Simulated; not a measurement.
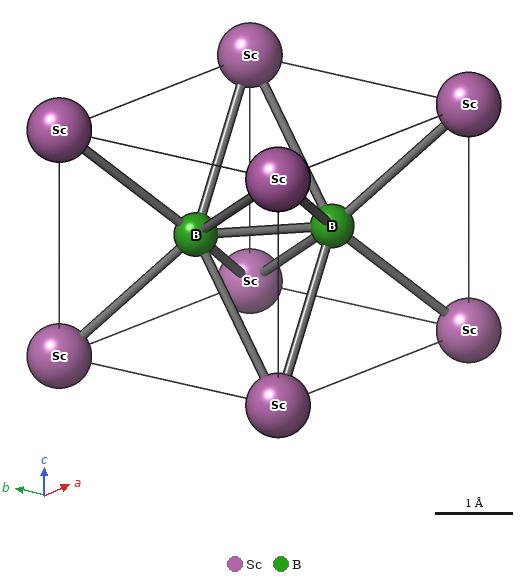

Normal modes of a crystal of ScB2, at the zone centre. A ball-and-stick model of the cell of the calculation, seen from a free direction.

These are results of DFT PBEsol, scalar-relativistic, plane waves, PAW, not measurements.

Input
```yaml
crystal:
  lattice:
    - [3.1251321304, 0.0, 0.0]
    - [-1.5625660652, 2.7064438151, 0.0]
    - [0.0, 0.0, 3.4881916007]
  atoms:
    - { symbol: Sc, position: [0.0, 0.0, 0.0] }
    - { symbol: B, position: [0.3333333333, 0.6666666667, 0.5] }
    - { symbol: B, position: [0.6666666667, 0.3333333333, 0.5] }
basis:
  ecutwfc: 420
kpoints:
  mp_grid: { grid: [18, 18, 12] }
hamiltonian:
  xc: pbesol
scf:
  occupations: { method: fermi_dirac, width: 0.15 }
output:
  eigenvalues: true
phonons:
  method: dfpt
  eigenvectors: true
```

Command:
```bash
dft run input.yaml --threads 1 --pin off --max-ram 3072MiB --backend cpu --events-out ev --progress --plain --runs-dir out
```

The frequencies depend somewhat on the k-mesh and the smearing.

Which optical modes does it have, at what frequencies, and is it stable there?

The calculation's cell holds 3 atoms, so there are 6 optical modes, in 4 levels. The optical modes span E₁u + A₂u + B₁g + E₂g. No level is unstable.

| level | symmetry | frequency (cm⁻¹) | activity |
| --- | --- | --- | --- |
| 1 | E₁u | 425 | infrared-active |
| 2 | A₂u | 435 | infrared-active |
| 3 | B₁g | 615 | silent |
| 4 | E₂g | 778 | Raman-active |

The crystal is a metal, so free carriers screen the infrared response.

The displacement patterns (one member of each degenerate set):

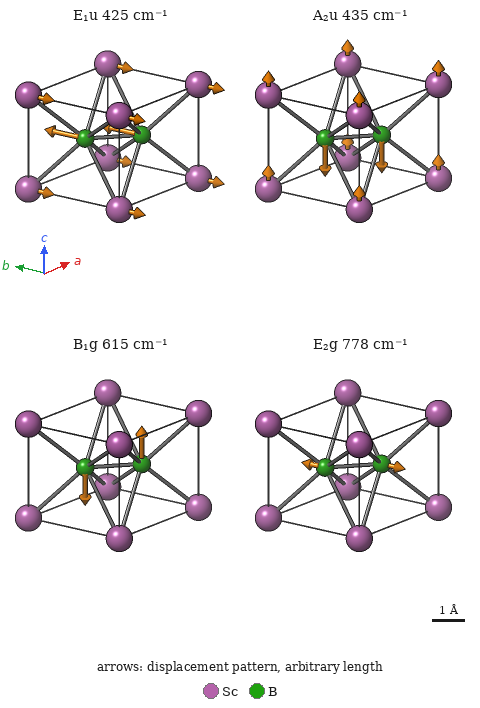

Cost: a run of the PBEsol phonon calculation behind this needed 71 s (wall time) on one thread of Arm Neoverse V2, with a peak memory of 1.1 GiB. The host was shared, so the time is rough. The program was a development build.
